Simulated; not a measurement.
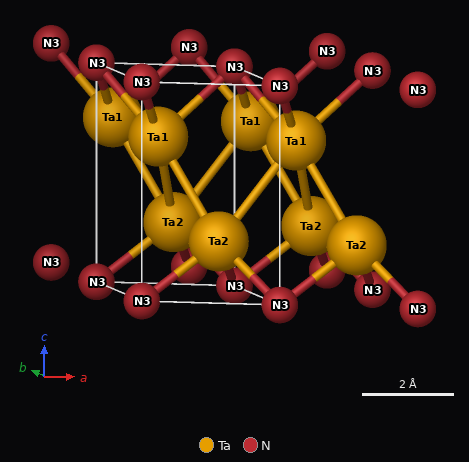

**Figure 1.** The structure as given in the input (ball-and-stick view of the cell of the calculation, set on other vectors, repeated 2 × 2 × 1, seen slightly off an axis; atoms are numbered from 1 in the order of the input). An atom can appear more than once, as a periodic image.

## What a change does: single-point calculation on Ta₂N

System: Ta₂N (3 atoms in the cell).
Method of run 1: DFT PBE, scalar-relativistic, plane waves, PAW, no spin polarisation.

The structure derives from a Materials Project entry. Text and figures count atoms from 1; the logs count them from 0 in places.

### The input, run 1
```yaml
crystal:
  lattice:
    - [3.1011400556, 0.0, 0.0]
    - [-1.5505700278, 2.6856660688, 0.0]
    - [0.0, 0.0, 4.8818900623]
  atoms:
    - { symbol: Ta, position: [0.5947347286, 0.2806755, 0.7039372928] }
    - { symbol: Ta, position: [0.3333333333, 0.6666666667, 0.2550949678] }
    - { symbol: "N", position: [0.0, 0.0, 0.0] }
basis:
  ecutwfc: 420
kpoints:
  mp_grid: { grid: [18, 18, 10] }
hamiltonian:
  xc: pbe
scf:
  occupations: { method: gaussian, width: 0.15 }
output:
  forces: true
  stress: true
  eigenvalues: true
```

Command:
```bash
dft run input.yaml --threads 2 --pin off --max-ram 5120MiB --backend cpu --events-out ev --progress --plain --runs-dir out
```

Hardware: 2 threads of Intel Xeon @ 2.90GHz (Ice Lake), 192 GiB of memory available, shared host.

### Output, shortened to warnings, some set-up lines, iterations and results (run 1)
```
Basis set: ecut = 420 eV, 773 PW (Γ), exchange–correlation on 48×48×72 points (8 copies of the dense FFT grid, shifted against one another)
Symmetry: 1 space group operations
k-points: 1624 of 3240 (time reversal used)
Initial density: superposition of atomic densities (neutral atoms: chi_scale 0, normalization atom), corrected by the library's trained network
[...]
SCF iter   1: F=—  HF=-20250.516012 eV  |F-HF|=—  |Δ(HF+E_count)|=         —  Δρ=6.48e-3  dr2=1.34e-2  ethr=1.77e-3  ⟨swp⟩=5.0  Hψ=142053  notcnv=0
SCF iter   2: F=—  HF=-20250.514434 eV  |F-HF|=—  |Δ(HF+E_count)|=   1.58e-3  Δρ=3.65e-3  dr2=3.38e-3  ethr=4.31e-5  ⟨swp⟩=1.1  Hψ=45617  notcnv=0
SCF iter   3: F=—  HF=-20250.514281 eV  |F-HF|=—  |Δ(HF+E_count)|=   1.53e-4  Δρ=1.08e-3  dr2=4.14e-4  ethr=1.09e-5  ⟨swp⟩=3.0  Hψ=51538  notcnv=0
SCF iter   4: F=—  HF=-20250.514237 eV  |F-HF|=—  |Δ(HF+E_count)|=   4.42e-5  Δρ=2.61e-4  dr2=3.70e-5  ethr=1.33e-6  ⟨swp⟩=2.0  Hψ=44414  notcnv=0
SCF iter   5: F=—  HF=-20250.514243 eV  |F-HF|=—  |Δ(HF+E_count)|=   5.69e-6  Δρ=1.07e-4  dr2=3.54e-6  ethr=1.19e-7  ⟨swp⟩=2.0  Hψ=43296  notcnv=0
SCF iter   6: F=-20250.514242 eV  HF=-20250.514242 eV  |F-HF|=2.07e-8  |Δ(HF+E_count)|=   5.16e-7  Δρ=1.75e-5  dr2=8.88e-8  ethr=3.23e-10  ⟨swp⟩=3.7  Hψ=137988  notcnv=0
SCF 1 converged in 6 iterations: F = -20250.514242 eV  dr2 = 8.88e-8
SCF converged after 6 iterations
Free energy (F): -20250.514242 eV
Harris-Foulkes:  -20250.514242 eV  (|F-HF|=2.07e-8)
Internal energy: -20250.497929 eV  (E = F + TS)
E sigma→0 (E₀):  -20250.506086 eV
Entropy (-TS):   -0.016313 eV (-5.438 meV/atom)
Fermi energy:    19.651235 eV
--- Per-component energies (eV) ---
  E_band       = -173.254093
  E_kinetic    = 863.643691
  E_local      = -1193.647023  (includes V_loc(G=0)·N_el)
  E_nonlocal   = 73.927057
  E_hartree    = 406.884231
  E_xc         = -497.994971
  E_vxc        = -485.832186  (∫ρ·V_xc dr)
  E_paw        = -16920.467279  (= ΣΔE_a)
  E_vpaw       = -245.113924  (= ΣTr[D̂ρ^β])
  E_aug_tail   = 0.000411  (compensation charges beyond the density's cutoff)
  E_ewald      = -2982.844045
  E_smearing   = -0.016313  (= −TS)
  E_closure    = 0.000000  (closes the sum)
  Σ components = -20250.514242   (vs F -20250.514242, Δ=0.00e0)
--- Forces (eV/Å), atoms counted from 1 ---
  atom   1  Ta     0.59507304     0.52999733     3.01973315
  atom   2  Ta     0.07539253     0.00376073    -1.95732347
  atom   3  N     -0.67046951    -0.53376502    -1.06235711
  max |Σ_I F_I| component: 5.26e-5 eV/Å
--- Stress (GPa, compression-positive) ---
       -1.814815      -0.707648      -1.433641
       -0.707647       1.124593      -0.161162
       -1.433643      -0.161162       5.835189
  P = ⅓ Tr σ = 1.7150 GPa (17.150 kbar)
```

The input of run 2 differs as follows (lines with − go, lines with + come):
```diff
-    - { symbol: Ta, position: [0.5947347286, 0.2806755, 0.7039372928] }
+    - { symbol: Ta, position: [0.6666666667, 0.3333333333, 0.7039372928] }
```

Predict how the results change.

With the same functional and potentials, run 2 lies 23.6 meV per atom lower. The pressure goes from 1.71 to 0.03 GPa. The largest force goes from 3.123 to 3.301 eV/Å. The SCF takes 7 iterations against 6. The irreducible k-points go from 1624 to 330. On the same kind of shared host run 2 took about 0.21 times as long.

### Output, shortened to warnings, some set-up lines, iterations and results (run 2)
```
Basis set: ecut = 420 eV, 773 PW (Γ), exchange–correlation on 48×48×72 points (8 copies of the dense FFT grid, shifted against one another)
Symmetry: 6 space group operations
k-points: 330 of 3240 (time reversal used)
Initial density: superposition of atomic densities (neutral atoms: chi_scale 0, normalization atom), corrected by the library's trained network
[...]
SCF iter   1: F=—  HF=-20250.586720 eV  |F-HF|=—  |Δ(HF+E_count)|=         —  Δρ=6.25e-3  dr2=1.10e-2  ethr=1.77e-3  ⟨swp⟩=5.0  Hψ=28843  notcnv=0
SCF iter   2: F=—  HF=-20250.585373 eV  |F-HF|=—  |Δ(HF+E_count)|=   1.35e-3  Δρ=3.55e-3  dr2=3.46e-3  ethr=3.53e-5  ⟨swp⟩=1.2  Hψ=9361  notcnv=0
SCF iter   3: F=—  HF=-20250.585214 eV  |F-HF|=—  |Δ(HF+E_count)|=   1.60e-4  Δρ=1.33e-3  dr2=6.00e-4  ethr=1.12e-5  ⟨swp⟩=2.4  Hψ=8875  notcnv=0
SCF iter   4: F=—  HF=-20250.585116 eV  |F-HF|=—  |Δ(HF+E_count)|=   9.77e-5  Δρ=2.43e-4  dr2=2.85e-5  ethr=1.94e-6  ⟨swp⟩=2.0  Hψ=8988  notcnv=0
SCF iter   5: F=—  HF=-20250.585122 eV  |F-HF|=—  |Δ(HF+E_count)|=   5.65e-6  Δρ=7.85e-5  dr2=3.18e-6  ethr=9.21e-8  ⟨swp⟩=2.1  Hψ=8460  notcnv=0
SCF iter   6: F=—  HF=-20250.585121 eV  |F-HF|=—  |Δ(HF+E_count)|=   4.29e-7  Δρ=1.93e-5  dr2=1.23e-7  ethr=1.02e-8  ⟨swp⟩=2.2  Hψ=8939  notcnv=0
SCF iter   7: F=-20250.585121 eV  HF=-20250.585121 eV  |F-HF|=9.09e-10  |Δ(HF+E_count)|=  2.62e-10  Δρ=3.28e-6  dr2=3.09e-9  ethr=3.23e-10  ⟨swp⟩=4.8  Hψ=21793  notcnv=0
SCF 1 converged in 7 iterations: F = -20250.585121 eV  dr2 = 3.09e-9
SCF converged after 7 iterations
Free energy (F): -20250.585121 eV
Harris-Foulkes:  -20250.585121 eV  (|F-HF|=9.09e-10)
Internal energy: -20250.569099 eV  (E = F + TS)
E sigma→0 (E₀):  -20250.577110 eV
Entropy (-TS):   -0.016022 eV (-5.341 meV/atom)
Fermi energy:    19.699048 eV
--- Per-component energies (eV) ---
  E_band       = -173.261724
  E_kinetic    = 863.056638
  E_local      = -1188.513651  (includes V_loc(G=0)·N_el)
  E_nonlocal   = 73.694188
  E_hartree    = 404.569157
  E_xc         = -497.877661
  E_vxc        = -485.680959  (∫ρ·V_xc dr)
  E_paw        = -16920.336631  (= ΣΔE_a)
  E_vpaw       = -244.957048  (= ΣTr[D̂ρ^β])
  E_aug_tail   = 0.000373  (compensation charges beyond the density's cutoff)
  E_ewald      = -2985.161513
  E_smearing   = -0.016022  (= −TS)
  E_closure    = -0.000000  (closes the sum)
  Σ components = -20250.585121   (vs F -20250.585121, Δ=0.00e0)
--- Forces (eV/Å), atoms counted from 1 ---
  atom   1  Ta     0.00000000    -0.00000000     3.30148490
  atom   2  Ta    -0.00000000     0.00000000    -2.07697894
  atom   3  N     -0.00000000     0.00000000    -1.22454914
  max |Σ_I F_I| component: 4.32e-5 eV/Å
--- Stress (GPa, compression-positive) ---
       -1.488417       0.000000      -0.000000
       -0.000000      -1.488417      -0.000000
       -0.000000      -0.000000       3.076882
  P = ⅓ Tr σ = 0.0333 GPa (0.333 kbar)
```

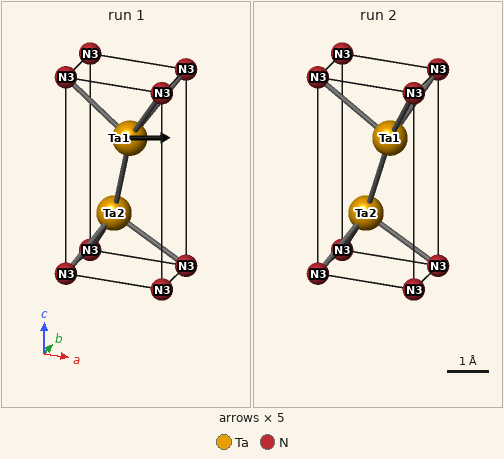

**Figure 2.** The two input geometries at one scale (ball-and-stick view of the cell of the calculation, seen slightly off an axis). The black arrows on the first give the shifts of the atoms relative to the cell, magnified 5 times. Ta1 moves most: 0.20 Å. N stays in place. The cell doesn't change. Among the contacts that change: Ta1–N3 2.155 → 2.301 Å, Ta1–Ta2 2.956 → 2.830 Å.

### The two runs side by side

```tsv
quantity	run 1	run 2
outcome	converged	converged
free energy per atom (eV)	−6750.1714	−6750.1950
energy per atom, smearing taken to zero (eV)	−6750.1687	−6750.1924
gap on the mesh (eV)	0.00	0.00
pressure (GPa)	1.71	0.03
largest force (eV/Å)	3.123	3.301
SCF iterations	6	7
irreducible k-points	1624	330
plane waves at Γ	773	773
wall time (shared host)	46 s	9.8 s
```

For both runs: Spin–orbit coupling is left out, which matters for Ta. The cell holds an odd number of electrons but the run has no spin polarisation.
